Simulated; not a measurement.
Ti (slab)

```
Ti
1.0
     2.90044    0.00000    0.00000
    -1.45022    5.23322    0.00000
     0.00000    0.00000   24.18163
Ti
10
Direct
  0.78819 0.57638 0.31015
  0.05739 0.11477 0.32534
  0.40338 0.80676 0.40128
  0.67258 0.34516 0.41647
  0.01857 0.03714 0.49241
  0.28777 0.57554 0.50759
  0.63376 0.26752 0.58353
  0.90296 0.80592 0.59872
  0.24895 0.49791 0.67466
  0.51815 0.03630 0.68985
```

Not relaxed (largest force component 0.4 eV/Å); computed without spin polarisation.

These are results of DFT PBEsol, scalar-relativistic, plane waves, PAW, not measurements.

Question: Predict the valence pseudo-density and electron localisation function between the atoms.

Answer: Ti–Ti (2.90 Å): ρ at the midpoint is about 0.2 e/Å³; the ELF is about 0.25 at the midpoint; no shared electron pair shows on this line.

Question: Does the calculation give a band gap?

Answer: It has no gap at the Fermi level in this calculation.

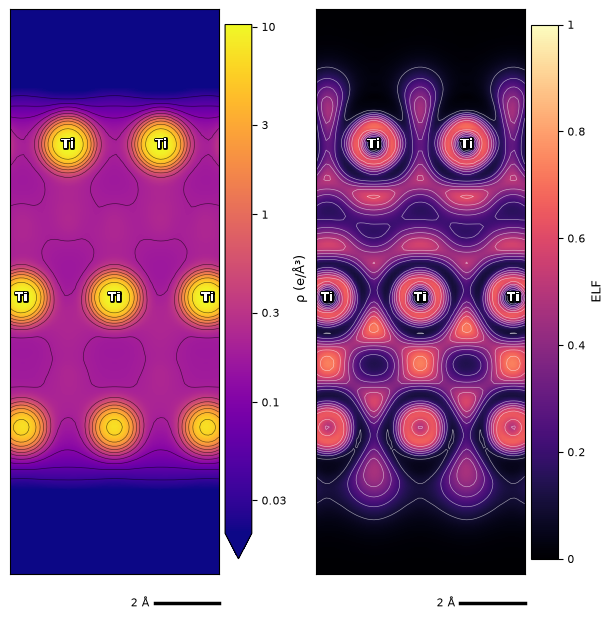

Computed valence pseudo-density and electron localisation function on the (010) plane of the calculation cell, a cut from vacuum to vacuum, in this order. Atoms just off the plane (Ti, 0.4 Å away) can leave unmarked features too.

The density is the valence pseudo-density of a PAW calculation; it isn't the true density close to the nuclei.

Run time: a run of the PBEsol single point behind this (10 atoms in its input) took 2 min (wall time) on one thread of Intel Xeon Platinum 8488C (Sapphire Rapids), with a peak memory of 1 GiB. The command was `dft run input.yaml --threads 1 --pin off --max-ram 2560MiB --backend cpu --events-out ev --progress --plain --runs-dir out`. The host was shared with other jobs. The program was a development build.
